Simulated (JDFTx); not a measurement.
## Run report: NiS, geometry relaxation (part 3 of 3)

NiS (P6₃/mmc, 4 atoms in the cell); Kohn-Sham DFT of a periodic cell, LDA, PseudoDojo-SR-LDA-0.4.1-standard, spin-polarised (JDFTx 1.7.0 (patched build)); cutoff 1333.36 eV, 4×4×2 k-mesh, fermi-dirac of 0.05 eV, collinear spins. The structure derives from an entry of the Crystallography Open Database. The settings are looser than a standard set-up, so the numbers are not reference values.

Geometry of the input (Å; fractional positions):
```
3.4250  0.0000  0.0000
-1.7125  2.9661  0.0000
0.0000  0.0000  5.3400
Ni 0.0000  0.0000  0.5000
Ni 0.0000  0.0000  0.0000
S  0.6667  0.3333  0.7500
S  0.3333  0.6667  0.2500
```

**The program's output, continued**
```
# Stress tensor in Cartesian coordinates [Eh/a0^3]:
[  5.30686e-07            0            0  ]
[            0  5.30686e-07            0  ]
[            0            0  2.33696e-06  ]

# Ionic positions in lattice coordinates:
ion Ni   0.000000000000000   0.000000000000000   0.500000000000000 1
ion Ni   0.000000000000000   0.000000000000000   0.000000000000000 1
ion S   0.666666666666667   0.333333333333333   0.750000000000000 1
ion S   0.333333333333333   0.666666666666667   0.250000000000000 1

# Forces in Cartesian coordinates:
force Ni  -0.000000000000000   0.000000000000000  -0.000000000000000 1
force Ni  -0.000000000000000  -0.000000000000000   0.000000000000000 1
force S  -0.000000000000000   0.000000000000000  -0.000000000000000 1
force S  -0.000000000000000   0.000000000000000  -0.000000000000000 1

# Energy components:
   Eewald =     -211.5533046342952730
       EH =      124.4292847224850931
     Eloc =     -336.9062919538724827
      Enl =      -50.7148200394892683
      Exc =      -48.8454105242242562
 Exc_core =        8.4449646916248309
       KE =      166.0865853245440178
-------------------------------------
     Etot =     -349.0589924132274291
       TS =        0.0014773891274255
-------------------------------------
        F =     -349.0604698023548735

LatticeMinimize: Iter:   5  F: -349.060469802354874  |grad|_K:  1.153e-04  alpha:  1.000e+00  linmin: -5.713e-01

#--- Lowdin population analysis ---
# oxidation-state Ni +0.604 +0.604
# magnetic-moments Ni -0.000 -0.000
# oxidation-state S -0.364 -0.364
# magnetic-moments S -0.000 -0.000

-------- Electronic minimization -----------
Will mix electronic density at each iteration.
	FillingsUpdate:  mu: +0.534485318  nElectrons: 48.000000  magneticMoment: [ Abs: 0.00000  Tot: -0.00000 ]
	FillingsUpdate:  mu: +0.535030125  nElectrons: 48.000000  magneticMoment: [ Abs: 0.00000  Tot: -0.00000 ]
SCF: Cycle:  0   F: -349.060469592128698   dF: -4.507e-07   |Residual|: 1.736e-04   |deigs|: 9.648e-07
	FillingsUpdate:  mu: +0.535025446  nElectrons: 48.000000  magneticMoment: [ Abs: 0.00000  Tot: -0.00000 ]
SCF: Cycle:  1   F: -349.060469622603421   dF: -3.047e-08   |Residual|: 1.173e-04   |deigs|: 7.772e-06
	FillingsUpdate:  mu: +0.535036935  nElectrons: 48.000000  magneticMoment: [ Abs: 0.00000  Tot: -0.00000 ]
[... 3 further cycles ...]
SCF: Cycle:  5   F: -349.060469635891991   dF: -2.518e-10   |Residual|: 2.691e-06   |deigs|: 7.987e-07
	FillingsUpdate:  mu: +0.535035067  nElectrons: 48.000000  magneticMoment: [ Abs: 0.00000  Tot: -0.00000 ]
SCF: Cycle:  6   F: -349.060469635993570   dF: -1.016e-10   |Residual|: 1.047e-06   |deigs|: 2.680e-06
SCF: Converged (|Delta E|<1.000000e-09 for 2 iters).

Setting wave functions to eigenvectors of Hamiltonian
LatticeMinimize: 	Wolfe criterion not satisfied: alpha: 1  (E-E0)/|gdotd0|: 0.374967  gdotd/gdotd0: -1.76065 (taking cubic step)

-------- Electronic minimization -----------
Will mix electronic density at each iteration.
	FillingsUpdate:  mu: +0.535035067  nElectrons: 48.000000  magneticMoment: [ Abs: 0.00000  Tot: -0.00000 ]
	FillingsUpdate:  mu: +0.534689147  nElectrons: 48.000000  magneticMoment: [ Abs: 0.00000  Tot: -0.00000 ]
SCF: Cycle:  0   F: -349.060469865554637   dF: -1.791e-07   |Residual|: 1.098e-04   |deigs|: 1.814e-06
	FillingsUpdate:  mu: +0.534692719  nElectrons: 48.000000  magneticMoment: [ Abs: 0.00000  Tot: -0.00000 ]
SCF: Cycle:  1   F: -349.060469877862829   dF: -1.231e-08   |Residual|: 7.784e-05   |deigs|: 5.647e-06
	FillingsUpdate:  mu: +0.534685246  nElectrons: 48.000000  magneticMoment: [ Abs: 0.00000  Tot: -0.00000 ]
[... 2 further cycles ...]
SCF: Cycle:  4   F: -349.060469883631129   dF: -3.879e-10   |Residual|: 3.412e-06   |deigs|: 1.218e-06
	FillingsUpdate:  mu: +0.534686129  nElectrons: 48.000000  magneticMoment: [ Abs: 0.00000  Tot: -0.00000 ]
SCF: Cycle:  5   F: -349.060469883733901   dF: -1.028e-10   |Residual|: 1.683e-06   |deigs|: 5.449e-07
SCF: Converged (|Delta E|<1.000000e-09 for 2 iters).

Setting wave functions to eigenvectors of Hamiltonian
# Lattice vectors:
R =
[      6.36629     -3.18314            0  ]
[            0      5.51337            0  ]
[            0            0      9.56892  ]
unit cell volume = 335.866

# Strain tensor in Cartesian coordinates:
[    -0.016381            0            0  ]
[            0    -0.016381            0  ]
[            0            0   -0.0517501  ]

# Stress tensor in Cartesian coordinates [Eh/a0^3]:
[ -8.54182e-07            0            0  ]
[            0 -8.54182e-07            0  ]
[            0            0  2.73046e-07  ]

# Ionic positions in lattice coordinates:
ion Ni   0.000000000000000   0.000000000000000   0.500000000000000 1
ion Ni   0.000000000000000   0.000000000000000  -0.000000000000000 1
ion S   0.666666666666667   0.333333333333333   0.750000000000000 1
ion S   0.333333333333333   0.666666666666667   0.250000000000000 1

# Forces in Cartesian coordinates:
force Ni  -0.000000000000000  -0.000000000000000  -0.000000000000000 1
force Ni   0.000000000000000   0.000000000000000   0.000000000000000 1
force S   0.000000000000000   0.000000000000000  -0.000000000000000 1
force S  -0.000000000000000  -0.000000000000000  -0.000000000000000 1

# Energy components:
   Eewald =     -211.5693058666876709
       EH =      124.4211375266737463
     Eloc =     -336.8826249337940908
      Enl =      -50.7145626231607451
      Exc =      -48.8458226780168516
 Exc_core =        8.4449646905634328
       KE =      166.0872226006426899
-------------------------------------
     Etot =     -349.0589912837795055
       TS =        0.0014785999544074
-------------------------------------
        F =     -349.0604698837339015

LatticeMinimize: Iter:   6  F: -349.060469883733901  |grad|_K:  5.815e-05  alpha:  3.649e-01  linmin:  6.203e-02

#--- Lowdin population analysis ---
# oxidation-state Ni +0.604 +0.604
# magnetic-moments Ni -0.000 -0.000
# oxidation-state S -0.364 -0.364
# magnetic-moments S -0.000 -0.000

-------- Electronic minimization -----------
Will mix electronic density at each iteration.
	FillingsUpdate:  mu: +0.534686129  nElectrons: 48.000000  magneticMoment: [ Abs: 0.00000  Tot: -0.00000 ]
	FillingsUpdate:  mu: +0.534616161  nElectrons: 48.000000  magneticMoment: [ Abs: 0.00000  Tot: -0.00000 ]
SCF: Cycle:  0   F: -349.060469900929945   dF: -7.779e-09   |Residual|: 4.057e-05   |deigs|: 3.838e-07
	FillingsUpdate:  mu: +0.534622431  nElectrons: 48.000000  magneticMoment: [ Abs: 0.00000  Tot: -0.00000 ]
SCF: Cycle:  1   F: -349.060469902764169   dF: -1.834e-09   |Residual|: 4.582e-05   |deigs|: 8.006e-06
	FillingsUpdate:  mu: +0.534618927  nElectrons: 48.000000  magneticMoment: [ Abs: 0.00000  Tot: -0.00000 ]
SCF: Cycle:  2   F: -349.060469904842705   dF: -2.079e-09   |Residual|: 1.728e-05   |deigs|: 4.452e-06
	FillingsUpdate:  mu: +0.534617855  nElectrons: 48.000000  magneticMoment: [ Abs: 0.00000  Tot: -0.00000 ]
SCF: Cycle:  3   F: -349.060469904957472   dF: -1.148e-10   |Residual|: 7.072e-06   |deigs|: 1.547e-06
	FillingsUpdate:  mu: +0.534618163  nElectrons: 48.000000  magneticMoment: [ Abs: 0.00000  Tot: -0.00000 ]
SCF: Cycle:  4   F: -349.060469904987031   dF: -2.956e-11   |Residual|: 3.412e-06   |deigs|: 5.687e-07
SCF: Converged (|Delta E|<1.000000e-09 for 2 iters).

Setting wave functions to eigenvectors of Hamiltonian
# Lattice vectors:
R =
[      6.36662     -3.18331            0  ]
[            0      5.51366            0  ]
[            0            0       9.5687  ]
unit cell volume = 335.894

# Strain tensor in Cartesian coordinates:
[   -0.0163292            0            0  ]
[            0   -0.0163292            0  ]
[            0            0   -0.0517717  ]

# Stress tensor in Cartesian coordinates [Eh/a0^3]:
[  -1.2265e-07            0            0  ]
[            0  -1.2265e-07            0  ]
[            0            0  6.61564e-07  ]

# Ionic positions in lattice coordinates:
ion Ni   0.000000000000000   0.000000000000000   0.500000000000000 1
ion Ni   0.000000000000000   0.000000000000000  -0.000000000000000 1
ion S   0.666666666666667   0.333333333333333   0.750000000000000 1
ion S   0.333333333333333   0.666666666666667   0.250000000000000 1

# Forces in Cartesian coordinates:
force Ni  -0.000000000000000  -0.000000000000000  -0.000000000000000 1
force Ni   0.000000000000000   0.000000000000000   0.000000000000000 1
force S  -0.000000000000000  -0.000000000000000  -0.000000000000000 1
force S   0.000000000000000   0.000000000000000  -0.000000000000000 1

# Energy components:
   Eewald =     -211.5620667361717437
       EH =      124.4259114267598392
     Eloc =     -336.8944799639407961
      Enl =      -50.7146109611879581
      Exc =      -48.8456976266920080
 Exc_core =        8.4449646911537695
       KE =      166.0869881718093382
-------------------------------------
     Etot =     -349.0589909982694508
       TS =        0.0014789067175550
-------------------------------------
        F =     -349.0604699049870305

LatticeMinimize: Iter:   7  F: -349.060469904987031  |grad|_K:  3.211e-05  alpha:  1.000e+00  linmin: -5.251e-01
LatticeMinimize: Converged (|Delta F|<1.000000e-06 for 2 iters).

#--- Lowdin population analysis ---
# oxidation-state Ni +0.604 +0.604
# magnetic-moments Ni -0.000 -0.000
# oxidation-state S -0.364 -0.364
# magnetic-moments S -0.000 -0.000

Dumping 'run.eigStats' ...
	eMin: -3.243431 at state 8 ( [ +0.000000 +0.000000 +0.000000 ] spin -1 )
	HOMO: +0.532598 at state 6 ( [ +0.250000 +0.250000 +0.000000 ] spin 1 )
	mu  : +0.534618
	LUMO: +0.534976 at state 14 ( [ +0.250000 +0.250000 +0.000000 ] spin -1 )
	eMax: +0.992319 at state 5 ( [ +0.000000 +0.500000 +0.500000 ] spin 1 )
	HOMO-LUMO gap: +0.002379
	Optical gap  : +0.002379 at state 14 ( [ +0.250000 +0.250000 +0.000000 ] spin -1 )
Done!
```

**Trajectory as extended XYZ (Å, eV, eV/Å), 8 frames, from step=0 to step=7**
```
4
Lattice="3.4250 0.0000 0.0000 -1.7125 2.9661 0.0000 0.0000 0.0000 5.3400" Properties=species:S:1:pos:R:3:forces:R:3 step=0 energy=-9498.21757
Ni    0.0000    0.0000    2.6700    0.0000   0.0000   0.0000
Ni    0.0000    0.0000    0.0000    0.0000   0.0000   0.0000
S     1.7125    0.9887    4.0050    0.0000   0.0000   0.0000
S     0.0000    1.9774    1.3350    0.0000   0.0000   0.0000
4
Lattice="3.3982 0.0000 0.0000 -1.6991 2.9429 0.0000 0.0000 0.0000 5.2822" Properties=species:S:1:pos:R:3:forces:R:3 step=1 energy=-9498.31429
Ni    0.0000    0.0000    2.6411    0.0000   0.0000   0.0000
Ni    0.0000    0.0000    0.0000    0.0000   0.0000   0.0000
S     1.6991    0.9810    3.9616    0.0000   0.0000   0.0000
S     0.0000    1.9619    1.3205    0.0000   0.0000   0.0000
4
Lattice="3.3347 0.0000 0.0000 -1.6674 2.8880 0.0000 0.0000 0.0000 5.1320" Properties=species:S:1:pos:R:3:forces:R:3 step=2 energy=-9498.41073
Ni    0.0000    0.0000    2.5660    0.0000   0.0000   0.0000
Ni    0.0000    0.0000    0.0000    0.0000   0.0000   0.0000
S     1.6674    0.9627    3.8490    0.0000   0.0000   0.0000
S     0.0000    1.9253    1.2830    0.0000   0.0000   0.0000
4
Lattice="3.3492 0.0000 0.0000 -1.6746 2.9005 0.0000 0.0000 0.0000 5.1231" Properties=species:S:1:pos:R:3:forces:R:3 step=3 energy=-9498.41517
Ni    0.0000    0.0000    2.5616    0.0000   0.0000   0.0000
Ni    0.0000    0.0000    0.0000    0.0000   0.0000   0.0000
S     1.6746    0.9668    3.8424    0.0000   0.0000   0.0000
S     0.0000    1.9337    1.2808    0.0000   0.0000   0.0000
4
Lattice="3.3550 0.0000 0.0000 -1.6775 2.9055 0.0000 0.0000 0.0000 5.1042" Properties=species:S:1:pos:R:3:forces:R:3 step=4 energy=-9498.41728
Ni    0.0000    0.0000    2.5521    0.0000   0.0000   0.0000
Ni    0.0000    0.0000    0.0000    0.0000   0.0000   0.0000
S     1.6775    0.9685    3.8281    0.0000   0.0000   0.0000
S     0.0000    1.9370    1.2760    0.0000   0.0000   0.0000
4
Lattice="3.3690 0.0000 0.0000 -1.6845 2.9177 0.0000 0.0000 0.0000 5.0646" Properties=species:S:1:pos:R:3:forces:R:3 step=5 energy=-9498.41927
Ni    0.0000    0.0000    2.5323    0.0000   0.0000   0.0000
Ni    0.0000    0.0000    0.0000    0.0000   0.0000   0.0000
S     1.6845    0.9726    3.7985    0.0000   0.0000   0.0000
S     0.0000    1.9451    1.2662    0.0000   0.0000   0.0000
4
Lattice="3.3689 0.0000 0.0000 -1.6844 2.9175 0.0000 0.0000 0.0000 5.0637" Properties=species:S:1:pos:R:3:forces:R:3 step=6 energy=-9498.41927
Ni    0.0000    0.0000    2.5318    0.0000   0.0000   0.0000
Ni    0.0000    0.0000    0.0000    0.0000   0.0000   0.0000
S     1.6844    0.9725    3.7977    0.0000   0.0000   0.0000
S     0.0000    1.9450    1.2659    0.0000   0.0000   0.0000
4
Lattice="3.3691 0.0000 0.0000 -1.6845 2.9177 0.0000 0.0000 0.0000 5.0635" Properties=species:S:1:pos:R:3:forces:R:3 step=7 energy=-9498.41927
Ni    0.0000    0.0000    2.5318    0.0000   0.0000   0.0000
Ni    0.0000    0.0000    0.0000    0.0000   0.0000   0.0000
S     1.6845    0.9726    3.7977    0.0000   0.0000   0.0000
S     0.0000    1.9451    1.2659    0.0000   0.0000   0.0000
```

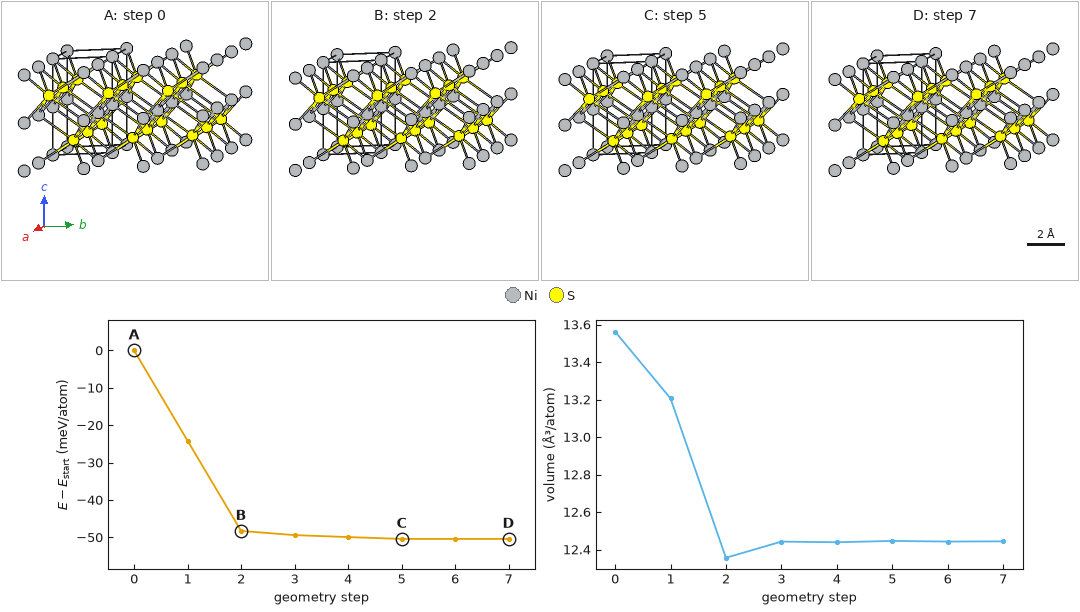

Frames of the relaxation (ball-and-stick view of the cell of the calculation, repeated 3 × 3 × 1, seen slightly off an axis) above the curves, on which the letters mark them (steps are counted from 0).

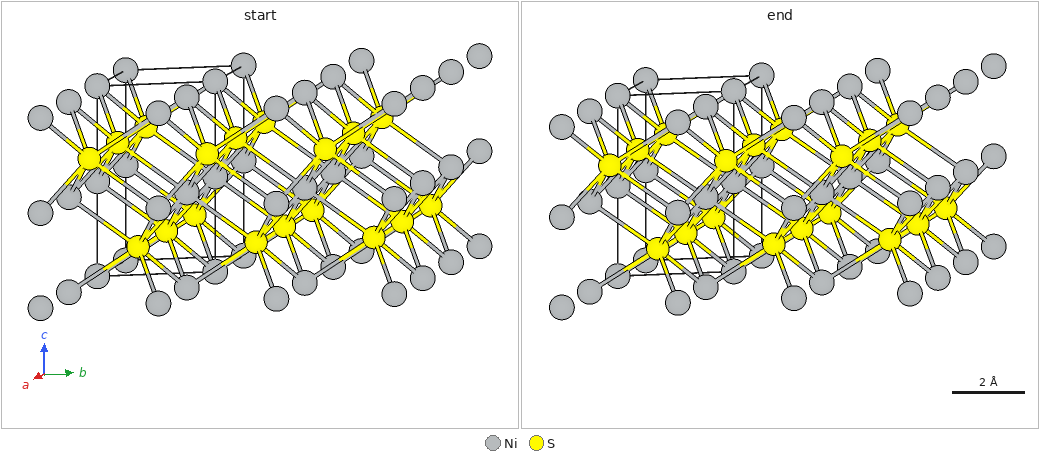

Before (left) and after (right) the relaxation, at one scale (ball-and-stick view of the cell of the calculation, repeated 3 × 3 × 1, seen slightly off an axis). The atoms keep their places relative to the cell (all moves are under 0.005 Å). Cell: a = b 3.425 → 3.369 Å (−1.6 %), c 5.340 → 5.064 Å (−5.2 %). Volume −8.2 %. Distances before and after: Ni1–S3 2.386 → 2.321 Å. The space group stays P6_3/mmc (No. 194). Over 7 geometry steps the energy falls by 50.4 meV per atom. All forces vanish by symmetry, so only the cell relaxes. (Atoms are counted from 1 in the order of the input.)

Command: `jdftx -c 2 -i NiS.in -o NiS.out`.
